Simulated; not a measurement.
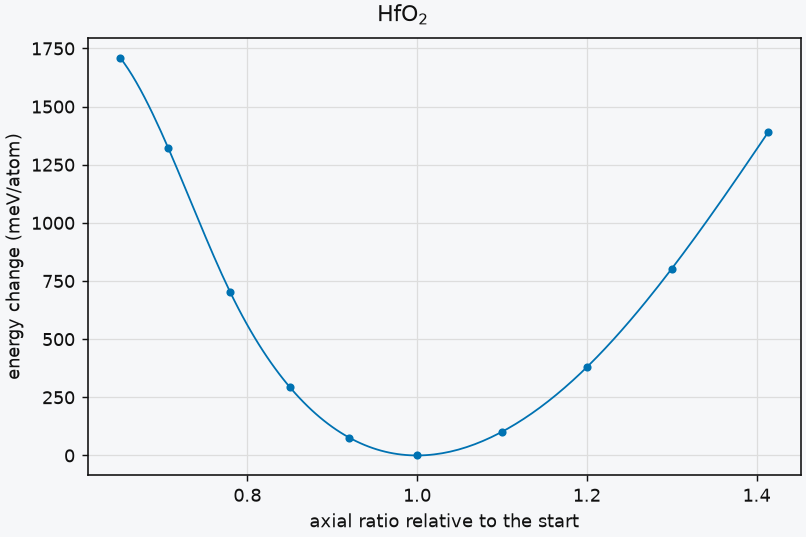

Energy change against relative axial ratio for HfO₂, space group Fm-3m (No. 225).

The energy change is 1711 meV/atom at relative axial ratio 0.650 and 1391 meV/atom at 1.414; the lowest computed point is at relative axial ratio 1.000 (0 meV/atom), and no other minimum shows.

Method: deformation of a crystal at fixed volume, lengths along the axis scaled against those across it, fractional coordinates fixed, by plane-wave density functional theory with PAW datasets, free energies less that of the undisturbed cell; scalar-relativistic. Level: r2SCAN, no spin polarisation.

wave cutoff 500 eV; k mesh 8×8×8; occupations Gaussian; smearing width 0.05 eV; k shift (0, 0, 0) (mesh steps); start relaxed; path tetragonal; axis direction (0, 0, 1) (Cartesian unit vector).

Structure:
```yaml
crystal:
  lattice:
    - [0.00000, 2.52916, 2.52916]
    - [2.52916, 0.00000, 2.52916]
    - [2.52916, 2.52916, 0.00000]
  atoms:
    - { symbol: Hf, position: [0.00000, 0.00000, 0.00000] }
    - { symbol: O, position: [0.25000, 0.25000, 0.25000] }
    - { symbol: O, position: [0.75000, 0.75000, 0.75000] }
```

Caveats: gap closes along the scan on a mesh chosen for the insulator.

Cost: 10 of the runs behind this (r2SCAN single point; inputs of 3 atoms) took 6.4 to 12 s of wall time each (median 8.8 s), on one thread of Intel Xeon Platinum 8259CL (Skylake/Cascade Lake). Launch command: `dft run input.yaml --threads 1 --pin off --max-ram 2560MiB --backend cpu --events-out ev --progress --plain --runs-dir out`. The hosts were shared with other jobs. The program was a development build.
